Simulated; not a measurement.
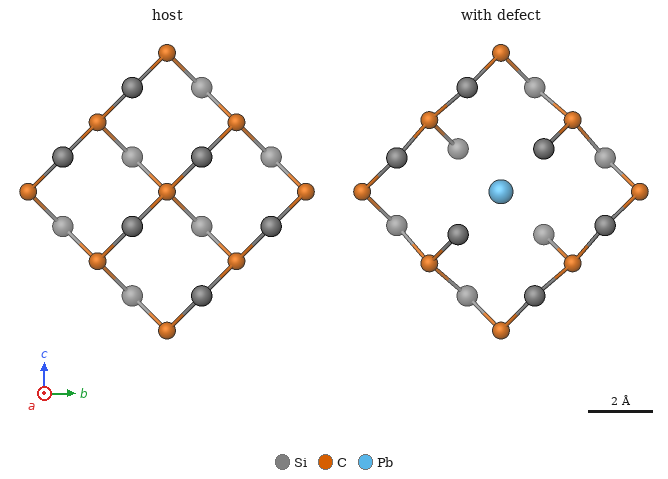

Left: perfect SiC. Right: the same region with one point defect, after relaxing the atoms in a supercell of 32 sites. The picture is a ball-and-stick view of the atoms within 4.6 Å of one point, in a slice 3.4 Å thick across the line of sight, seen along the a axis.

These are results of DFT PBE, scalar-relativistic, plane waves, PAW, not measurements. Set-up: plane-wave cutoff 420 eV; k-point mesh 2 × 2 × 2; occupations gaussian; smearing width 0.01 eV; mesh shifted by (0.5, 0.5, 0.5); collinear spin. The cell is small and the k-mesh coarse, so the numbers are rough. A uniform background neutralises the charged cell. The axes drawn are those of the host's conventional cell.

> What kind of defect was made?

A carbon atom is replaced by lead.

The charge state of the cell is −1.

> How does the lattice respond?

In the host the C atom has 4 Si at 1.90 Å; the Pb atom ends with 4 Si at 2.34 Å. Of the host's atoms, a silicon atom moves furthest from its site, by 0.44 Å.

Wall time of the runs with 32 atoms in the input, where recorded: PBE single point, 2.5 s on 4 threads of Arm Neoverse V1; PBE relaxation, 26 s on 4 threads of Intel Xeon 6975P-C (Granite Rapids). This isn't a like-for-like benchmark. The machines were shared, so the times are rough. The program was a development build.
